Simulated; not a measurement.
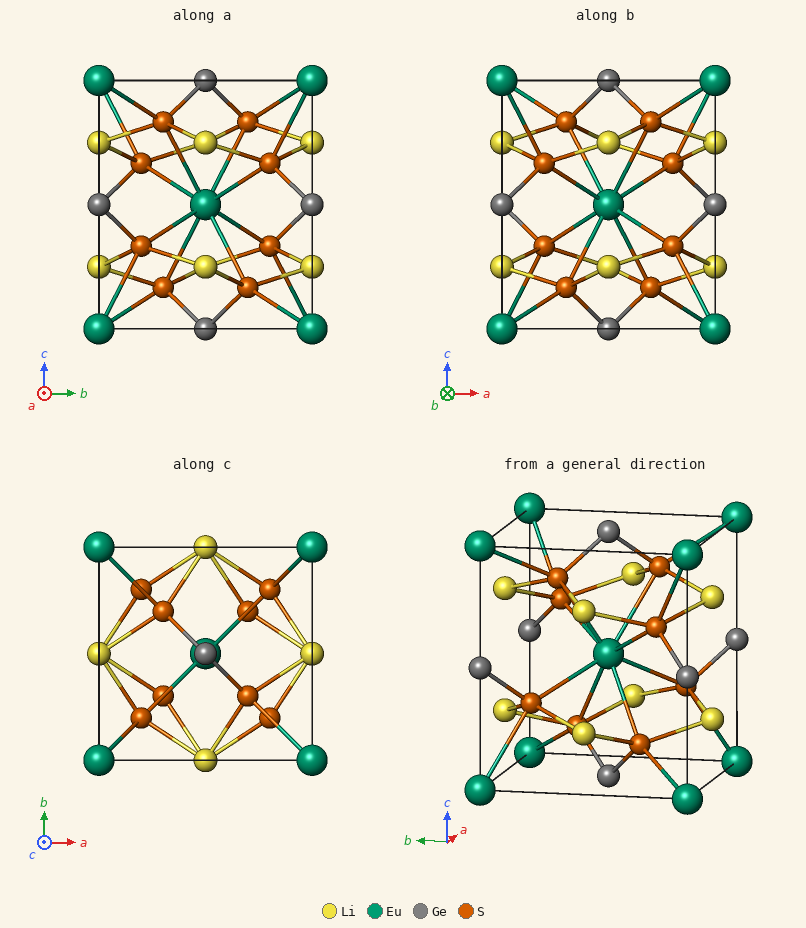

An orthographic ball-and-stick view of the structure, along the a axis, along the b axis, along the c axis and from a general direction. The conventional unit cell is drawn as a box.

Size of the cell: a = 6.505 Å, b = 6.505 Å, c = 7.578 Å, α = 90.00°, β = 90.00°, γ = 90.00°.

### Read off the composition.

Li2EuGeS4. The cell holds 4 Li, 2 Eu, 2 Ge, 8 S, counting shared atoms by their share.

### Give the crystal system and centring.

Body-centred tetragonal.

### State the space group and its number.

I-42m (No. 121), with Li on 4d, Eu on 2a, Ge on 2b and S on 8i.

### Describe the bonded network.

The bonds build a three-dimensional framework.

Source of the structure: a measured structure from the Crystallography Open Database. Earlier steps of the study, as a rule a relaxation of our own, may have changed the cell and positions, so they can lie some per cent off the listed ones. It went into a calculation with the program.

Time and hardware: the run behind this (8 atoms in its input, 2 SCF iterations) took 7.1 s of wall time on 8 threads of Intel Xeon 6975P-C (Granite Rapids), with a peak memory of 1.1 GiB. The host was shared, and the program was a development build.
